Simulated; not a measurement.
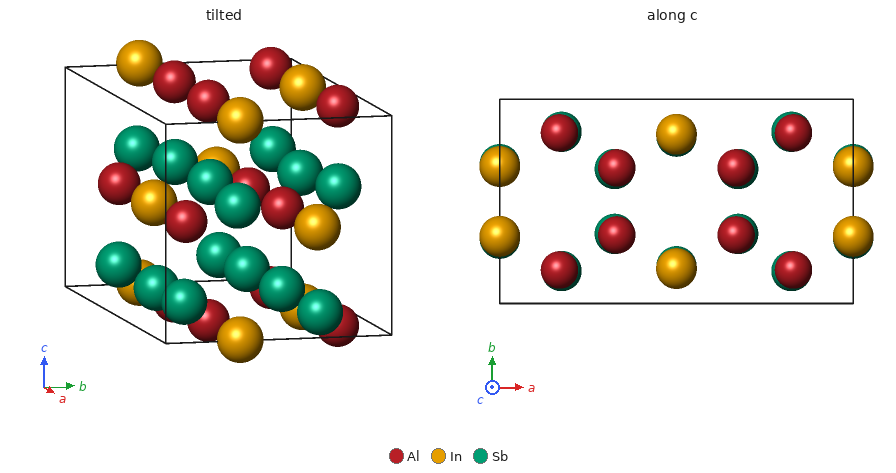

The image is a spheres-only drawing of a crystal, viewed slightly off an axis and along the c axis. One conventional unit cell is outlined, and atoms on its boundary appear in each equivalent place.

Explain the picture.

- Chemical formula Al$_{2}$InSb$_{3}$.
- It belongs to space group Cmc2_1 (No. 36) and has a base-centred orthorhombic lattice.
- Cell content: 8 Al, 4 In, 12 Sb, that is 4 formula units.
- Around each Al lie four Sb in a tetrahedral arrangement. Each In atom has four Sb in a tetrahedral arrangement around it. Sb takes two kinds of site: 8b with three Al and one In in a distorted tetrahedral arrangement; 4a with two In and two Al in a distorted tetrahedral arrangement.

The initial geometry was a structure listed in the Materials Project, with elements exchanged, so it need not be a known form of the compound. It was relaxed with DFT PBE, scalar-relativistic, plane waves, PAW.

Time and hardware: a run of the PBE cell relaxation behind this (12 atoms in its input) took 2.4 min of wall time on 2 threads of Arm Neoverse V2, with a peak memory of 0.92 GiB. The host was shared, so the time is rough. The program was a development build.
